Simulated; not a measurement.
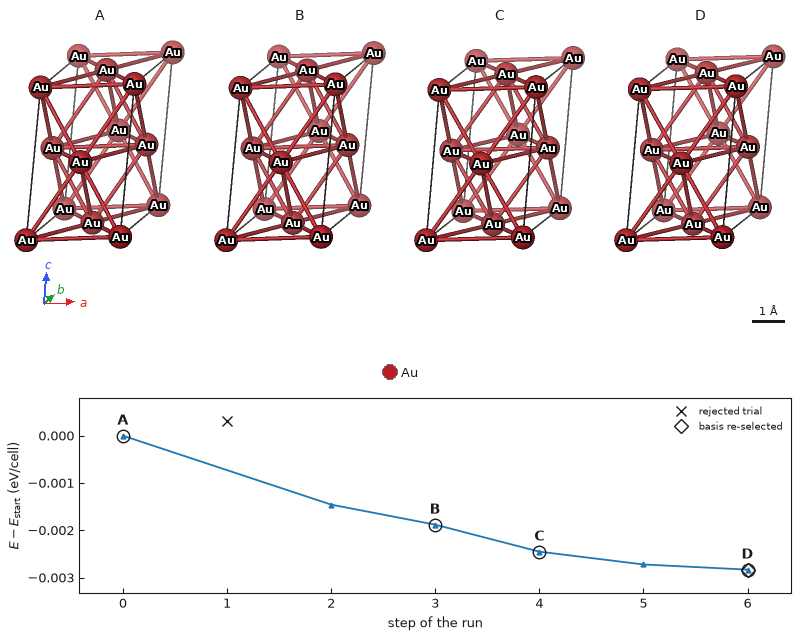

Frames of a relaxation of solid Au (set up in R-3m), marked on the history of the run. Style: ball-and-stick. Shown: the reduced cell, slightly off an axis. Lengths and directions refer to the drawn axes.

Case: film's bulk on the substrate's plane, third vector and atoms relaxed.

Theory: DFT PBE+D3(BJ), scalar-relativistic, plane waves, PAW.

Input
```yaml
crystal:
  lattice:
    - [5.4684362445, 0.0, 0.0]
    - [-2.7342181222, 4.7358047067, 0.0]
    - [-1.3671090611, 0.7893007845, 2.543840399]
  atoms:
    - { symbol: Au, position: [0.0, 0.5, 0.0] }
    - { symbol: Au, position: [0.5, 0.5, 0.0] }
    - { symbol: Au, position: [0.0, 0.0, 0.0] }
    - { symbol: Au, position: [0.5, 0.0, 0.0] }
basis:
  ecutwfc: 420
kpoints:
  mp_grid: { grid: [9, 9, 13] }
hamiltonian:
  xc: pbe
  dispersion: d3bj
scf:
  occupations: { method: gaussian, width: 0.1 }
output:
  forces: true
  stress: true
  eigenvalues: true
relax:
  adjacent_minimum: "off"
  f_tol: 0.01
  max_steps: 50
  cell: { fix: [a, b, gamma], stress_tol: 0.1 }
```

Launched with:
```bash
dft run input.yaml --threads 8 --pin off --max-ram 20480MiB --backend cpu --events-out ev --progress --plain --runs-dir out
```

**What happens along the run?**

After 4 accepted moves (6 points after the start) the energy has fallen by 2.8 meV per cell of the calculation. All forces vanish by symmetry, so only the cell relaxes. The pressure goes from 12.62 to 11.84 GPa. The line search rejected the trial step at point 1 of the run, counted from 0. The SCF was repeated once at an unchanged geometry on a basis and grid sized afresh for the cell, which shifted the energy by 0.1 meV per cell of the calculation at most. The atoms keep their places relative to the cell (all moves are under 0.005 Å). The volume changes by +0.5 %, with a 2.994 → 3.068 Å (+2.5 %), b = c 4.890 → 4.823 Å (−1.4 %), α 68.0° → 69.1°, β 84.2° → 84.6°, γ 84.2° → 84.6°. Some distances before and after: Au1–Au1 2.994 → 3.068 Å, Au1–Au2 2.994 → 2.977 Å. The space group (tolerance 0.01 Å) goes from R-3m (No. 166) to C2/m (No. 12). The run took 31 s on 8 threads of Arm Neoverse V2 (shared host), peak memory 0.91 GiB. Energy changes below include the shifts from bases selected anew. From step 0 to 3: volume +0.6 %, energy −1.9 meV per cell of the calculation. From step 3 to 4: volume −0.2 %, energy −0.6 meV per cell of the calculation. From step 4 to 6: volume +0.2 %, energy −0.4 meV per cell of the calculation.
